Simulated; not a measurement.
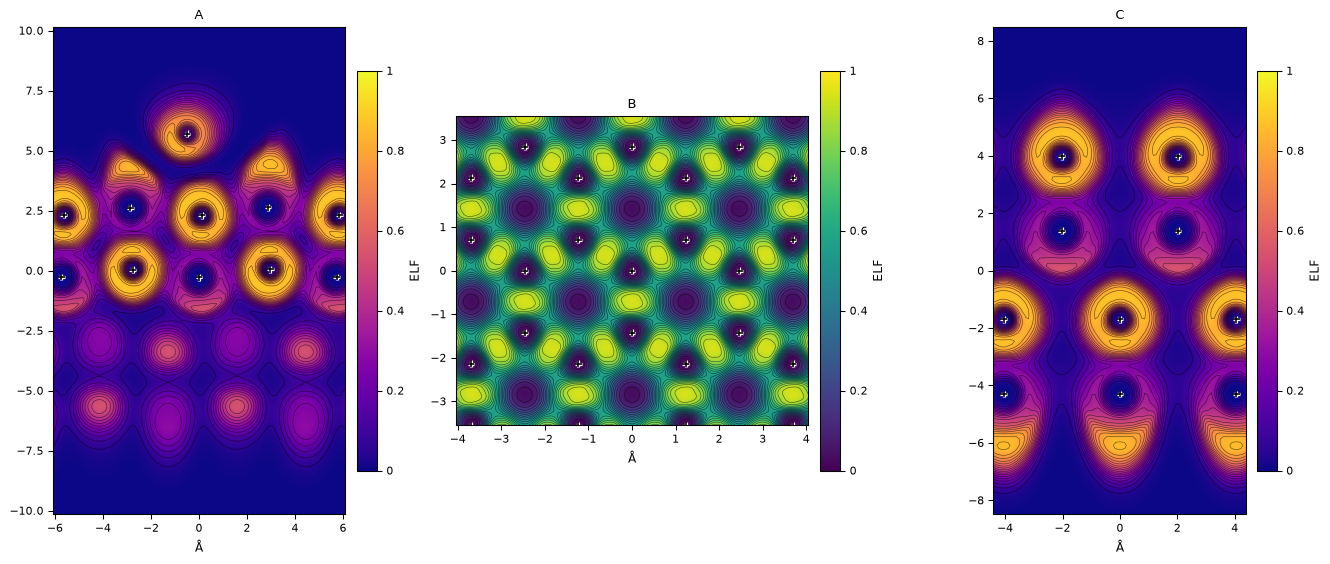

The ELF of 3 systems, each on a plane through atoms (crosses mark nuclei in the plane).

Theory: DFT PBE+D3(BJ), scalar-relativistic, plane waves, PAW.

System 1: Sn8S8N (slab), the (110) plane of the calculation cell, a cut from vacuum to vacuum. 

```yaml
crystal:
  lattice:
    - [8.10979, 0.00000, 0.00000]
    - [0.00000, 8.12276, 0.00000]
    - [0.00000, 0.00000, 26.55049]
  atoms:
    - { symbol: Sn, position: [0.75000, 0.12500, 0.30131] }
    - { symbol: Sn, position: [0.75000, 0.62500, 0.30131] }
    - { symbol: Sn, position: [0.25000, 0.12500, 0.30131] }
    - { symbol: Sn, position: [0.25000, 0.62500, 0.30131] }
    - { symbol: S, position: [0.50000, 0.37500, 0.31185] }
    - { symbol: S, position: [0.50000, 0.87500, 0.31185] }
    - { symbol: S, position: [0.00000, 0.37500, 0.31185] }
    - { symbol: S, position: [0.00000, 0.87500, 0.31185] }
    - { symbol: S, position: [0.75000, 0.12500, 0.39917] }
    - { symbol: S, position: [0.75000, 0.62500, 0.39917] }
    - { symbol: S, position: [0.25000, 0.12500, 0.39917] }
    - { symbol: S, position: [0.25000, 0.62500, 0.39917] }
    - { symbol: Sn, position: [0.50000, 0.37500, 0.40970] }
    - { symbol: Sn, position: [0.50000, 0.87500, 0.40970] }
    - { symbol: Sn, position: [0.00000, 0.37500, 0.40970] }
    - { symbol: Sn, position: [0.00000, 0.87500, 0.40970] }
    - { symbol: Sn, position: [0.97406, 0.12483, 0.51543] }
    - { symbol: Sn, position: [0.97364, 0.62475, 0.51497] }
    - { symbol: Sn, position: [0.47374, 0.12481, 0.51542] }
    - { symbol: Sn, position: [0.47384, 0.62495, 0.51554] }
    - { symbol: S, position: [0.74284, 0.37556, 0.52734] }
    - { symbol: S, position: [0.74246, 0.87536, 0.52733] }
    - { symbol: S, position: [0.24246, 0.37537, 0.52750] }
    - { symbol: S, position: [0.24275, 0.87548, 0.52757] }
    - { symbol: S, position: [0.99317, 0.12524, 0.61291] }
    - { symbol: S, position: [0.99345, 0.62563, 0.61221] }
    - { symbol: S, position: [0.49336, 0.12575, 0.61293] }
    - { symbol: S, position: [0.49332, 0.62517, 0.61304] }
    - { symbol: Sn, position: [0.72590, 0.37444, 0.62465] }
    - { symbol: Sn, position: [0.72624, 0.87521, 0.62463] }
    - { symbol: Sn, position: [0.22593, 0.37492, 0.62477] }
    - { symbol: Sn, position: [0.22528, 0.87433, 0.62496] }
    - { symbol: N, position: [0.93353, 0.67100, 0.74058] }
    - { symbol: N, position: [0.86832, 0.55582, 0.74994] }
```

System 2: SnS (slab), the (010) plane of the calculation cell, a cut from vacuum to vacuum. 

```yaml
crystal:
  lattice:
    - [8.10979, 0.00000, 0.00000]
    - [0.00000, 8.12276, 0.00000]
    - [0.00000, 0.00000, 24.55049]
  atoms:
    - { symbol: Sn, position: [0.75000, 0.12500, 0.32586] }
    - { symbol: Sn, position: [0.75000, 0.62500, 0.32586] }
    - { symbol: Sn, position: [0.25000, 0.12500, 0.32586] }
    - { symbol: Sn, position: [0.25000, 0.62500, 0.32586] }
    - { symbol: S, position: [0.50000, 0.37500, 0.33726] }
    - { symbol: S, position: [0.50000, 0.87500, 0.33726] }
    - { symbol: S, position: [0.00000, 0.37500, 0.33726] }
    - { symbol: S, position: [0.00000, 0.87500, 0.33726] }
    - { symbol: S, position: [0.75000, 0.12500, 0.43168] }
    - { symbol: S, position: [0.75000, 0.62500, 0.43168] }
    - { symbol: S, position: [0.25000, 0.12500, 0.43168] }
    - { symbol: S, position: [0.25000, 0.62500, 0.43168] }
    - { symbol: Sn, position: [0.50000, 0.37500, 0.44308] }
    - { symbol: Sn, position: [0.50000, 0.87500, 0.44308] }
    - { symbol: Sn, position: [0.00000, 0.37500, 0.44308] }
    - { symbol: Sn, position: [0.00000, 0.87500, 0.44308] }
    - { symbol: Sn, position: [0.00000, 0.12500, 0.55758] }
    - { symbol: Sn, position: [0.00000, 0.62500, 0.55758] }
    - { symbol: Sn, position: [0.50000, 0.12500, 0.55758] }
    - { symbol: Sn, position: [0.50000, 0.62500, 0.55758] }
    - { symbol: S, position: [0.75000, 0.37500, 0.57028] }
    - { symbol: S, position: [0.75000, 0.87500, 0.57028] }
    - { symbol: S, position: [0.25000, 0.37500, 0.57028] }
    - { symbol: S, position: [0.25000, 0.87500, 0.57028] }
    - { symbol: S, position: [0.00000, 0.12500, 0.66295] }
    - { symbol: S, position: [0.00000, 0.62500, 0.66295] }
    - { symbol: S, position: [0.50000, 0.12500, 0.66295] }
    - { symbol: S, position: [0.50000, 0.62500, 0.66295] }
    - { symbol: Sn, position: [0.75000, 0.37500, 0.67544] }
    - { symbol: Sn, position: [0.75000, 0.87500, 0.67544] }
    - { symbol: Sn, position: [0.25000, 0.37500, 0.67544] }
    - { symbol: Sn, position: [0.25000, 0.87500, 0.67544] }
```

System 3: C, the (001) plane of the conventional cell. Space group P6₃/mmc.

Which map belongs to which system?

Answer. Panel A is system 1, Sn8S8N: the plane holds Sn, S and N. Sn–S (2.59 Å): the ELF peaks at about 0.85 in the valence shell of S, 0.8 Å from its nucleus, and is about 0.50 at the midpoint. Panel B is system 3, C: the plane holds C. C–C (1.42 Å): the ELF peaks at about 0.95 between the atoms. Panel C is system 2, SnS: the plane holds Sn and S. Sn–S (2.60 Å): the ELF peaks at about 0.85 in the valence shell of S, 0.8 Å from its nucleus, and is about 0.50 at the midpoint.

Wall time of the runs: PBE+D3(BJ) cell relaxation (4 atoms), 53 s on one thread; PBE+D3(BJ) relaxation (2 runs, 32 to 34 atoms), 2.1 to 5.9 min each on 4 threads. They ran on various Arm Neoverse and Intel Xeon processors. Launch command of the longest: `dft run input.yaml --threads 4 --pin off --max-ram 10240MiB --backend cpu --events-out ev --progress --plain --runs-dir out`. The times give a sense of scale, and aren't a controlled comparison. The hosts were shared, so the times are rough. The program was a development build.
